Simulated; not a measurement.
**Run report: Be$_{16}$HS$_{16}$ (charge −1), geometry relaxation (part 1 of 2)**

- system: Be$_{16}$HS$_{16}$ (defect cell, 33 atoms in the cell, total charge −1)
- method: DFT PBE, scalar-relativistic, plane waves, PAW, no spin polarisation

The structure derives from a Materials Project entry. It belongs to a series of runs on one base structure; here: H interstitial, charge -1, atoms relaxed at the host's cell.

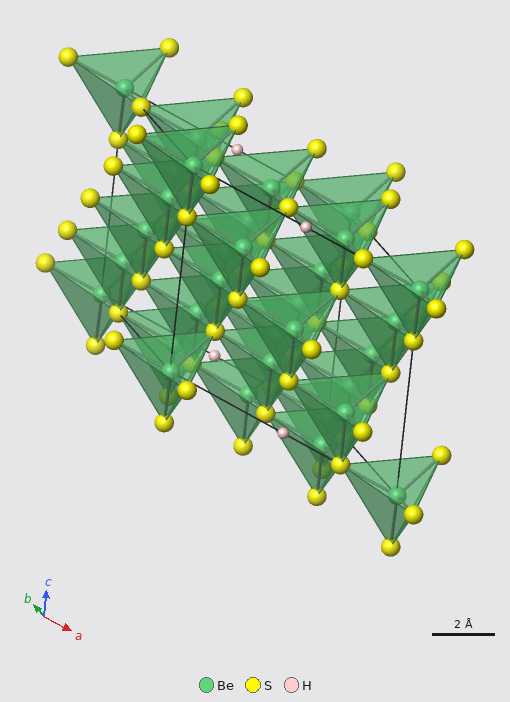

The starting structure (polyhedral view of the cell of the calculation, seen slightly off an axis; polyhedra are completed across the faces of the cell).

## Input file
```yaml
crystal:
  lattice:
    - [4.876118897, 4.876118897, 4.876118897]
    - [-4.876118897, -4.876118897, 4.876118897]
    - [4.876118897, -4.876118897, -4.876118897]
  atoms:
    - { symbol: Be, position: [0.7505458926, 0.2505458926, 0.0] }
    - { symbol: Be, position: [0.0036195846, 0.0, 0.0] }
    - { symbol: Be, position: [0.75, 0.5, 0.75] }
    - { symbol: Be, position: [0.0, 0.25, 0.75] }
    - { symbol: Be, position: [0.2494541074, 0.0, 0.7494541074] }
    - { symbol: Be, position: [0.2494541074, 0.7494541074, 0.0] }
    - { symbol: Be, position: [0.5, 0.5036195846, 0.0] }
    - { symbol: Be, position: [0.7505458926, 0.0, 0.2505458926] }
    - { symbol: Be, position: [0.75, 0.75, 0.5] }
    - { symbol: Be, position: [-0.0036195846, 0.4963804154, 0.4963804154] }
    - { symbol: Be, position: [0.25, 0.25, 0.5] }
    - { symbol: Be, position: [0.5, 0.0, 0.5036195846] }
    - { symbol: Be, position: [0.5, 0.7494541074, 0.7494541074] }
    - { symbol: Be, position: [0.0, 0.75, 0.25] }
    - { symbol: Be, position: [0.25, 0.5, 0.25] }
    - { symbol: Be, position: [0.5, 0.2505458926, 0.2505458926] }
    - { symbol: S, position: [0.7503775054, 0.2503775054, 0.7505105455] }
    - { symbol: S, position: [0.00013304, 0.0, 0.7496224946] }
    - { symbol: S, position: [0.7494894545, 0.49986696, 0.49986696] }
    - { symbol: S, position: [-0.00013304, 0.2494894545, 0.49986696] }
    - { symbol: S, position: [0.2496224946, 0.0, 0.50013304] }
    - { symbol: S, position: [0.2463695511, 0.7463695511, 0.7463695511] }
    - { symbol: S, position: [0.5, 0.50013304, 0.7496224946] }
    - { symbol: S, position: [0.7536304489, 0.0, 0.0] }
    - { symbol: S, position: [0.7503775054, 0.7505105455, 0.2503775054] }
    - { symbol: S, position: [-0.00013304, 0.49986696, 0.2494894545] }
    - { symbol: S, position: [0.2505105455, 0.2503775054, 0.2503775054] }
    - { symbol: S, position: [0.5, 0.0, 0.2536304489] }
    - { symbol: S, position: [0.5, 0.7496224946, 0.50013304] }
    - { symbol: S, position: [0.00013304, 0.7496224946, 0.0] }
    - { symbol: S, position: [0.2496224946, 0.50013304, 0.0] }
    - { symbol: S, position: [0.5, 0.2536304489, 0.0] }
    - { symbol: H, position: [0.5, 0.0, 0.0] }
  host:
    lattice:
      - [0.0, 2.4380594485, 2.4380594485]
      - [2.4380594485, 0.0, 2.4380594485]
      - [2.4380594485, 2.4380594485, 0.0]
    atoms:
      - { symbol: Be, position: [0.0, 0.0, 0.0] }
      - { symbol: S, position: [0.75, 0.75, 0.75] }
total_charge: -1
basis:
  ecutwfc: 420
  xc_grid: 2
kpoints:
  mp_grid: { grid: [2, 2, 2], shift: [0.5, 0.5, 0.5] }
hamiltonian:
  xc: pbe
scf:
  occupations: { method: gaussian, width: 0.01 }
output:
  forces: true
  stress: false
  eigenvalues: true
  charged_corrections:
    defect_position: [0.5, 0.0, 0.0]
    epsilon: [[7.282, 0.0, 0.0], [0.0, 7.282, 0.0], [0.0, 0.0, 7.282]]
  write_density: true
  write_potential: true
  elf: true
  volumetric_format: npy
relax:
  adjacent_minimum: "off"
  f_tol: 0.025
  max_steps: 45
```

Launch command:
```bash
dft run input.yaml --threads 4 --pin off --max-ram 6144MiB --backend cpu --events-out ev --progress --plain --runs-dir out
```

## What the program printed
```
Engine: dft, aarch64-unknown-linux-gnu
Pseudopotentials: kind: paw
Pseudopotential: Be, paw, valence charge 2, recommended cutoff 420 eV (normal), Be.paw
Pseudopotential: S, paw, valence charge 6, recommended cutoff 420 eV (normal), S.paw
Pseudopotential: H, paw, valence charge 1, recommended cutoff 420 eV (normal), H.paw
Functional definition: PBE
  parameter kappa = 0.804
  parameter beta = 0.06672455060314922
  exchange = pbe_x(kappa = kappa, mu = beta*pi^2/3)
  correlation = pbe_c(beta = beta)
Crystal: 33 atoms, lattice volume = 463.749 Å³
Basis set: ecut = 420 eV, 8949 PW (Γ), exchange–correlation on 120×120×120 points (8 copies of the dense FFT grid, shifted against one another)
Bands: 98, of which v1, the nominal top of the filled ones, is band 65 counted from 1 (64 counted from 0)
Symmetry: 24 space group operations
Space group: I-43m (ITA 217), of the structure as read, at distance tolerance 7.7e-5 Å
k-points: 2 of 8 (time reversal used)
Non-local potential: Be, projectors of the file, l = 0: 2, l = 1: 2, l = 2: 1
Non-local potential: S, projectors of the file, l = 0: 2, l = 1: 2, l = 2: 2
Non-local potential: H, projectors of the file, l = 0: 2, l = 1: 1
PAW form: soft (Blöchl's): semilocal exchange-correlation on the pseudo side does not see the compensation charge
PAW one-centre angular grid: Be, 110 points (default); XC on 64 Gauss nodes
PAW one-centre angular grid: S, 110 points (default); XC on 64 Gauss nodes
PAW one-centre angular grid: H, 110 points (default); XC on 64 Gauss nodes
Initial density: superposition of atomic densities (neutral atoms scaled as one to the charged cell's electrons: chi_scale 0, normalization atom), corrected by the library's trained network
Initial wavefunctions: pseudopotential atomic-orbital guess
Functional: x = pbe(κ = 0.804, μ = 0.2195149727645171), c = pbe(β = 0.06672455060314922)
SCF iter   1: F=—  HF=-15956.817273 eV  |F-HF|=—  |Δ(HF+E_count)|=         —  Δρ=1.72e-2  dr2=2.56e0  ethr=1.77e-3  ⟨swp⟩=8.5  Hψ=1029  notcnv=0  defer=13
preconditioner: auto → Resta (q_TF=auto, 2.207 Å⁻¹)  ε∞=4.1  [insulator: Δε(μ)=1.499 eV  Ē_g=11.084 eV  σ=0.010 eV  W_gap=1.00  n_scr=78 (ndim 8)  ℏωp=19.7 eV  f_vac=0.000  D(μ)=0.00/eV (n_scr^D=0)  ε∞_Penn≈4.1]
SCF iter   2: F=—  HF=-15956.125455 eV  |F-HF|=—  |Δ(HF+E_count)|=   6.92e-1  Δρ=5.40e-3  dr2=2.59e-1  ethr=1.77e-3  ⟨swp⟩=2.0  Hψ=245  notcnv=0  defer=35
SCF iter   3: F=—  HF=-15956.058652 eV  |F-HF|=—  |Δ(HF+E_count)|=   6.68e-2  Δρ=2.59e-3  dr2=3.29e-2  ethr=2.00e-4  ⟨swp⟩=2.5  Hψ=349  notcnv=0  defer=42
SCF iter   4: F=—  HF=-15956.058525 eV  |F-HF|=—  |Δ(HF+E_count)|=   1.27e-4  Δρ=1.23e-3  dr2=1.74e-2  ethr=2.53e-5  ⟨swp⟩=3.0  Hψ=278  notcnv=0  defer=42
SCF iter   5: F=—  HF=-15956.056038 eV  |F-HF|=—  |Δ(HF+E_count)|=   2.49e-3  Δρ=5.53e-4  dr2=3.32e-3  ethr=1.33e-5  ⟨swp⟩=2.0  Hψ=168  notcnv=0  defer=42
SCF iter   6: F=—  HF=-15956.055797 eV  |F-HF|=—  |Δ(HF+E_count)|=   2.42e-4  Δρ=1.18e-4  dr2=1.51e-4  ethr=2.55e-6  ⟨swp⟩=2.0  Hψ=246  notcnv=0  defer=42
SCF iter   7: F=-15956.055778 eV  HF=-15956.055780 eV  |F-HF|=2.13e-6  |Δ(HF+E_count)|=   1.69e-5  Δρ=1.79e-5  dr2=2.90e-6  ethr=1.20e-8  ⟨swp⟩=20.5  Hψ=1855  notcnv=0
SCF 1 converged in 7 iterations: F = -15956.055778 eV  dr2 = 2.90e-6
  greatest PAW one-centre occupation: 0.851 electrons in one spin orbital (limit 2), on the S atom at site 31 (counted from 0), in its partial waves of l = 0
relax step   1: F+E_penalty+E_count = -15956.05577787 eV  Δ(F+E_penalty+E_count) = +0.000e0 eV  max|allowed force component| = 3.297e-1 eV/Å  Δτ_max = 0.0000 Å  (7 SCF iters, dr2 threshold 1.56e-5 eV, accepted)
Initial density: handed on by an earlier stage of this run
Initial wavefunctions: those handed on with the density
iter 1 solved again at ethr=2.60e-5 eV; its pass at ethr=3.10e-3 eV (dr2=3.38e-2 eV) is discarded
SCF iter   1: F=—  HF=-15956.145481 eV  |F-HF|=—  |Δ(HF+E_count)|=         —  Δρ=2.32e-3  dr2=3.42e-2  ethr=2.60e-5  ⟨swp⟩=2.5  Hψ=634  notcnv=0  defer=42
preconditioner: auto → Resta (q_TF=auto, 2.207 Å⁻¹)  ε∞=4.1  [insulator: Δε(μ)=0.685 eV  Ē_g=11.099 eV  σ=0.010 eV  W_gap=1.00  n_scr=78 (ndim 8)  ℏωp=19.7 eV  f_vac=0.000  D(μ)=0.00/eV (n_scr^D=0)  ε∞_Penn≈4.1]
SCF iter   2: F=—  HF=-15956.139850 eV  |F-HF|=—  |Δ(HF+E_count)|=   5.63e-3  Δρ=1.09e-3  dr2=2.99e-3  ethr=2.60e-5  ⟨swp⟩=2.5  Hψ=229  notcnv=0  defer=42
SCF iter   3: F=—  HF=-15956.140049 eV  |F-HF|=—  |Δ(HF+E_count)|=   1.99e-4  Δρ=4.69e-4  dr2=5.72e-4  ethr=2.30e-6  ⟨swp⟩=3.0  Hψ=259  notcnv=0  defer=42
SCF iter   4: F=—  HF=-15956.140114 eV  |F-HF|=—  |Δ(HF+E_count)|=   6.51e-5  Δρ=6.55e-5  dr2=1.70e-5  ethr=4.40e-7  ⟨swp⟩=2.5  Hψ=268  notcnv=0  defer=42
SCF iter   5: F=-15956.140121 eV  HF=-15956.140120 eV  |F-HF|=4.76e-7  |Δ(HF+E_count)|=   6.20e-6  Δρ=1.33e-5  dr2=7.22e-7  ethr=5.23e-9  ⟨swp⟩=19.0  Hψ=1706  notcnv=0
SCF 2 converged in 5 iterations: F = -15956.140121 eV  dr2 = 7.22e-7
  greatest PAW one-centre occupation: 0.852 electrons in one spin orbital (limit 2), on the S atom at site 31 (counted from 0), in its partial waves of l = 0
relax step   2: F+E_penalty+E_count = -15956.14012053 eV  Δ(F+E_penalty+E_count) = -8.434e-2 eV  max|allowed force component| = 2.183e-1 eV/Å  Δτ_max = 0.0402 Å  (5 SCF iters, dr2 threshold 6.79e-6 eV, accepted)
SCF iter   1: F=—  HF=-15956.184865 eV  |F-HF|=—  |Δ(HF+E_count)|=         —  Δρ=2.75e-3  dr2=4.33e-2  ethr=3.84e-4  ⟨swp⟩=5.0  Hψ=432  notcnv=0  defer=46
preconditioner: auto → Resta (q_TF=auto, 2.207 Å⁻¹)  ε∞=4.1  [insulator: Δε(μ)=0.927 eV  Ē_g=11.094 eV  σ=0.010 eV  W_gap=1.00  n_scr=78 (ndim 8)  ℏωp=19.7 eV  f_vac=0.000  D(μ)=0.00/eV (n_scr^D=0)  ε∞_Penn≈4.1]
SCF iter   2: F=—  HF=-15956.175909 eV  |F-HF|=—  |Δ(HF+E_count)|=   8.96e-3  Δρ=1.30e-3  dr2=6.09e-3  ethr=3.33e-5  ⟨swp⟩=3.0  Hψ=333  notcnv=0  defer=46
SCF iter   3: F=—  HF=-15956.175200 eV  |F-HF|=—  |Δ(HF+E_count)|=   7.10e-4  Δρ=3.27e-4  dr2=3.33e-4  ethr=4.68e-6  ⟨swp⟩=2.0  Hψ=268  notcnv=0  defer=46
SCF iter   4: F=—  HF=-15956.175505 eV  |F-HF|=—  |Δ(HF+E_count)|=   3.05e-4  Δρ=7.58e-5  dr2=2.33e-5  ethr=2.56e-7  ⟨swp⟩=2.5  Hψ=264  notcnv=0  defer=46
SCF iter   5: F=-15956.175517 eV  HF=-15956.175516 eV  |F-HF|=5.39e-7  |Δ(HF+E_count)|=   1.11e-5  Δρ=1.52e-5  dr2=1.51e-6  ethr=2.29e-9  ⟨swp⟩=19.0  Hψ=1757  notcnv=0
SCF 3 converged in 5 iterations: F = -15956.175517 eV  dr2 = 1.51e-6
  greatest PAW one-centre occupation: 0.854 electrons in one spin orbital (limit 2), on the S atom at site 31 (counted from 0), in its partial waves of l = 0
relax step   3: F+E_penalty+E_count = -15956.17551661 eV  Δ(F+E_penalty+E_count) = -3.540e-2 eV  max|allowed force component| = 7.640e-2 eV/Å  Δτ_max = 0.0516 Å  (5 SCF iters, dr2 threshold 2.98e-6 eV, accepted)
SCF iter   1: F=—  HF=-15956.183700 eV  |F-HF|=—  |Δ(HF+E_count)|=         —  Δρ=7.86e-4  dr2=3.69e-3  ethr=1.83e-5  ⟨swp⟩=3.0  Hψ=413  notcnv=0  defer=46
preconditioner: auto → Resta (q_TF=auto, 2.207 Å⁻¹)  ε∞=4.2  [insulator: Δε(μ)=0.827 eV  Ē_g=11.077 eV  σ=0.010 eV  W_gap=1.00  n_scr=78 (ndim 8)  ℏωp=19.7 eV  f_vac=0.000  D(μ)=0.00/eV (n_scr^D=0)  ε∞_Penn≈4.2]
SCF iter   2: F=—  HF=-15956.182898 eV  |F-HF|=—  |Δ(HF+E_count)|=   8.02e-4  Δρ=3.89e-4  dr2=6.39e-4  ethr=2.84e-6  ⟨swp⟩=1.5  Hψ=227  notcnv=0  defer=46
SCF iter   3: F=—  HF=-15956.183040 eV  |F-HF|=—  |Δ(HF+E_count)|=   1.43e-4  Δρ=6.89e-5  dr2=1.51e-5  ethr=4.92e-7  ⟨swp⟩=2.0  Hψ=248  notcnv=0  defer=46
SCF iter   4: F=—  HF=-15956.183042 eV  |F-HF|=—  |Δ(HF+E_count)|=   2.18e-6  Δρ=1.40e-5  dr2=9.15e-7  ethr=1.16e-8  ⟨swp⟩=3.0  Hψ=277  notcnv=0  defer=46
SCF iter   5: F=-15956.183043 eV  HF=-15956.183043 eV  |F-HF|=4.11e-8  |Δ(HF+E_count)|=   2.50e-7  Δρ=3.35e-6  dr2=6.29e-8  ethr=5.50e-10  ⟨swp⟩=16.0  Hψ=1466  notcnv=0
SCF 4 converged in 5 iterations: F = -15956.183043 eV  dr2 = 6.29e-8
  greatest PAW one-centre occupation: 0.854 electrons in one spin orbital (limit 2), on the S atom at site 27 (counted from 0), in its partial waves of l = 0
relax step   4: F+E_penalty+E_count = -15956.18304267 eV  Δ(F+E_penalty+E_count) = -7.526e-3 eV  max|allowed force component| = 2.280e-2 eV/Å  Δτ_max = 0.0102 Å  (5 SCF iters, dr2 threshold 7.15e-7 eV, accepted)
iter 1 solved again at ethr=5.33e-11 eV; its pass at ethr=3.10e-3 eV (dr2=6.93e-8 eV) is discarded
SCF iter   1: F=—  HF=-15956.183043 eV  |F-HF|=—  |Δ(HF+E_count)|=         —  Δρ=3.54e-6  dr2=6.94e-8  ethr=5.33e-11  ⟨swp⟩=1.0  Hψ=468  notcnv=0
preconditioner: auto → Resta (q_TF=auto, 2.207 Å⁻¹)  ε∞=4.2  [insulator: Δε(μ)=0.836 eV  Ē_g=11.077 eV  σ=0.010 eV  W_gap=1.00  n_scr=78 (ndim 8)  ℏωp=19.7 eV  f_vac=0.000  D(μ)=0.00/eV (n_scr^D=0)  ε∞_Penn≈4.2]
SCF iter   2: F=-15956.183043 eV  HF=-15956.183043 eV  |F-HF|=2.11e-8  |Δ(HF+E_count)|=   8.01e-7  Δρ=2.14e-6  dr2=2.59e-8  ethr=5.33e-11  ⟨swp⟩=7.0  Hψ=939  notcnv=0
SCF 5 converged in 2 iterations: F = -15956.183043 eV  dr2 = 2.59e-8
  greatest PAW one-centre occupation: 0.854 electrons in one spin orbital (limit 2), on the S atom at site 23 (counted from 0), in its partial waves of l = 0
relax step   5: F+E_penalty+E_count = -15956.18304268 eV  Δ(F+E_penalty+E_count) = -9.177e-9 eV  max|allowed force component| = 2.278e-2 eV/Å  Δτ_max = 0.0000 Å  (2 SCF iters, accepted)
```

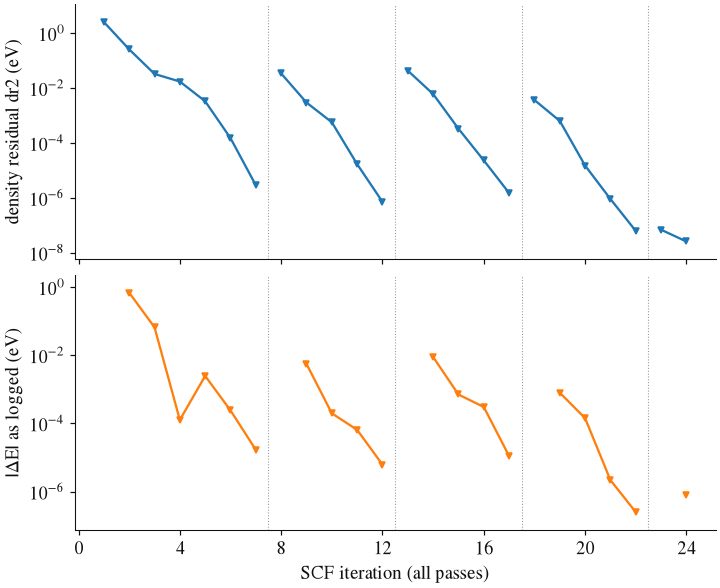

Convergence of the self-consistent field: density residual dr2 and size of the energy change against the SCF iteration. The dotted lines part the SCF passes of the relaxation: geometry steps, rejected trials and re-solves on a re-selected basis. The 5 passes take 2 to 7 iterations each, 24 in all.

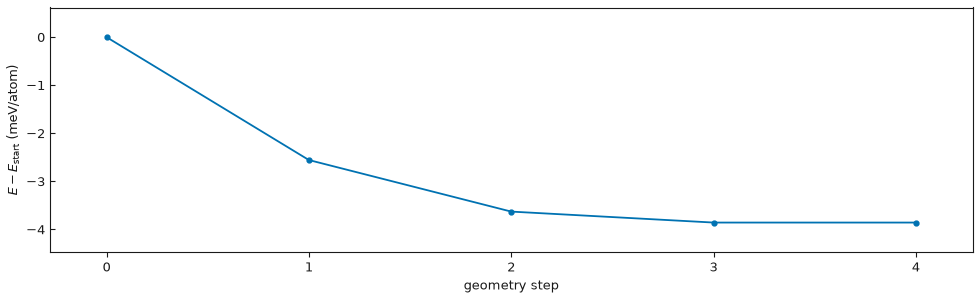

Progress of the relaxation, step by step (the first geometry is step 0 here and step 1 in the log).

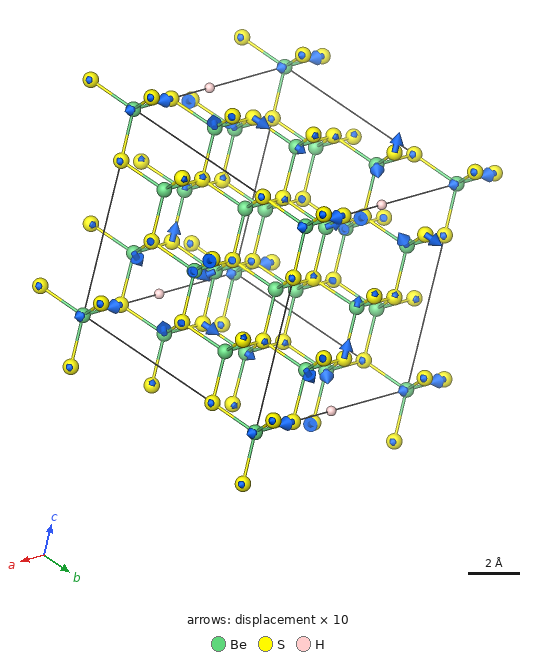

The starting structure with the displacements as blue arrows, magnified 10 times (ball-and-stick view of the cell of the calculation, with bonded neighbours outside it, seen at an oblique angle). After 4 geometry steps the energy has fallen by 3.9 meV per atom. The largest force component goes from 0.33 to 0.023 eV/Å. The largest moves, 0.085 Å, are those of S22, S24, S28 and S32. By element the largest moves are S 0.085 Å, Be 0.082 Å. H stays in place. The cell doesn't change. Distances before and after: Be10–S22 2.111 → 2.075 Å, Be13–S23 2.106 → 2.128 Å, Be13–S22 2.125 → 2.113 Å, Be11–S20 2.111 → 2.118 Å. Among the angles that change: S22–Be5–S32 110.8° → 118.8°, Be1–S24–Be8 108.8° → 104.4°, Be1–S24–Be2 110.1° → 114.1°. (Atoms are counted from 1 in the order of the input.)

```
SCF converged after 2 iterations
Free energy (F): -15956.183043 eV
Harris-Foulkes:  -15956.183043 eV  (|F-HF|=2.11e-8)
Internal energy: -15956.183043 eV  (E = F + TS)
E sigma→0 (E₀):  -15956.183043 eV
Fermi energy:    8.375354 eV
--- Per-component energies (eV) ---
  E_band       = 22.797455
  E_kinetic    = 2076.954007
  E_local      = -1867.666676  (includes V_loc(G=0)·N_el)
  E_nonlocal   = 527.297806
  E_hartree    = 576.428069
  E_xc         = -1893.777738
  E_vxc        = -1763.251662  (∫ρ·V_xc dr)
  E_paw        = -10559.599390  (= ΣΔE_a)
  E_vpaw       = -103.391293  (= ΣTr[D̂ρ^β])
  E_aug_tail   = -0.001165  (compensation charges beyond the density's cutoff)
  E_ewald      = -4815.817955
  E_smearing   = -0.000000  (= −TS)
  E_closure    = -0.000000  (closes the sum)
  E_deformation_potential = -12.806156  (in the stress; not in F)
  Σ components = -15956.183043   (vs F -15956.183043, Δ=0.00e0)
--- Forces (eV/Å), atoms counted from 1 ---
  atom   1  Be    -0.00000000    -0.00000000     0.01425270
  atom   2  Be     0.00231395     0.00231395     0.00231395
  atom   3  Be    -0.00000000     0.00000000    -0.00000000
  atom   4  Be     0.00000000     0.00000000     0.00000000
  atom   5  Be    -0.01425270     0.00000000    -0.00000000
  atom   6  Be    -0.00000000     0.00000000    -0.01425270
  atom   7  Be    -0.00231395    -0.00231395     0.00231395
  atom   8  Be     0.01425270    -0.00000000    -0.00000000
  atom   9  Be     0.00000000     0.00000000     0.00000000
  atom  10  Be    -0.00231395     0.00231395    -0.00231395
  atom  11  Be     0.00000000     0.00000000     0.00000000
  atom  12  Be     0.00231395    -0.00231395    -0.00231395
  atom  13  Be    -0.00000000     0.01425270     0.00000000
  atom  14  Be     0.00000000     0.00000000     0.00000000
  atom  15  Be    -0.00000000    -0.00000000     0.00000000
  atom  16  Be    -0.00000000    -0.01425270    -0.00000000
  atom  17  S     -0.01904610     0.01904610    -0.02278228
  atom  18  S      0.02278228    -0.01904610    -0.01904610
  atom  19  S      0.01904610     0.02278228     0.01904610
  atom  20  S     -0.02278228    -0.01904610     0.01904610
  atom  21  S      0.02278228     0.01904610     0.01904610
  atom  22  S     -0.00292318     0.00292318    -0.00292318
  atom  23  S      0.01904610    -0.02278228    -0.01904610
  atom  24  S      0.00292318     0.00292318     0.00292318
  atom  25  S     -0.02278228     0.01904610    -0.01904610
  atom  26  S      0.01904610    -0.01904610    -0.02278228
  atom  27  S     -0.01904610     0.02278228    -0.01904610
  atom  28  S      0.00292318    -0.00292318    -0.00292318
  atom  29  S     -0.01904610    -0.02278228     0.01904610
  atom  30  S     -0.01904610    -0.01904610     0.02278228
  atom  31  S      0.01904610     0.01904610     0.02278228
  atom  32  S     -0.00292318    -0.00292318     0.00292318
  atom  33  H     -0.00000000    -0.00000000    -0.00000000
  max |Σ_I F_I| component: 2.08e-17 eV/Å
--- Charged-cell corrections in eV (Makov–Payne, q = -1.000 e, ε = 7.282) ---
  F (periodic)     = -15956.183043  (uncorrected; the corrections below are reported, never added to it)
  E_corr1          = +0.368958  (monopole, q²α_M/2εL)
  F Makov-Payne    = -15955.814085  (F + E_corr1; no measured alignment; for a localised charge, not one spread in a band: unchecked)
  no potential alignment in this run, which stands beside a crystal: run the host's input off dft write-host-input, and read the two finished runs by dft place-levels (neither reads a slab, a wire or a sheet, whose cell leaves a vacuum)
--- Band table (eV) ---
```

Time and hardware: the PBE relaxation behind this (33 atoms in its input) took 19 s on 4 threads of Arm Neoverse V1, with a peak memory of 0.79 GiB. The machine was shared, and the program was a development build.
